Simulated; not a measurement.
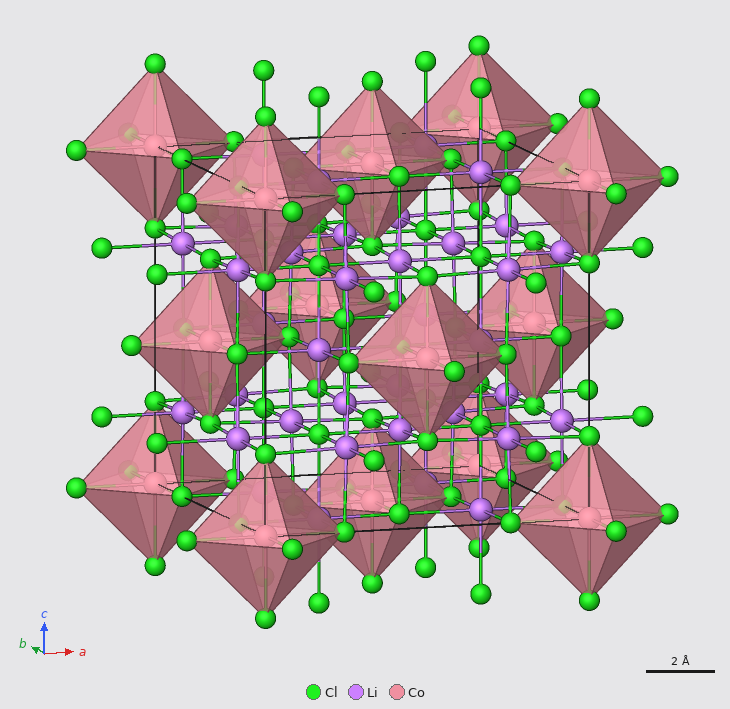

A polyhedral rendering, viewed slightly off an axis. One conventional unit cell is framed, with atoms on its boundary repeated. A few atoms beyond the faces are included.

Cell parameters: a = 10.16 Å, b = 10.16 Å, c = 10.16 Å, α = 90.00°, β = 90.00°, γ = 90.00°.

The composition is Li₆CoCl₈.

**What are the crystal system and the lattice centring?**

Face-centred cubic.

**Which atoms are bonded to Co?**

Six Cl in an octahedral arrangement at about 2.5 Å.

**Give the coordination environment of Li.**

Each Li has six Cl in an octahedral arrangement at about 2.5 Å.

**What kind of network do the bonds form?**

With all bonds counted the structure is a three-dimensional framework. Leaving out the bonds to Li, what remains is separate CoCl6 groups.

Shown is a structure as deposited in the Crystallography Open Database, scaled to 97.0 % of the listed volume, as it stood before any relaxation. It was run through an electronic-structure code as a DFT input.

Timing: the run behind this (15 atoms in its input) took 73 s of wall time on one thread (processor not recorded). The program was a development build.
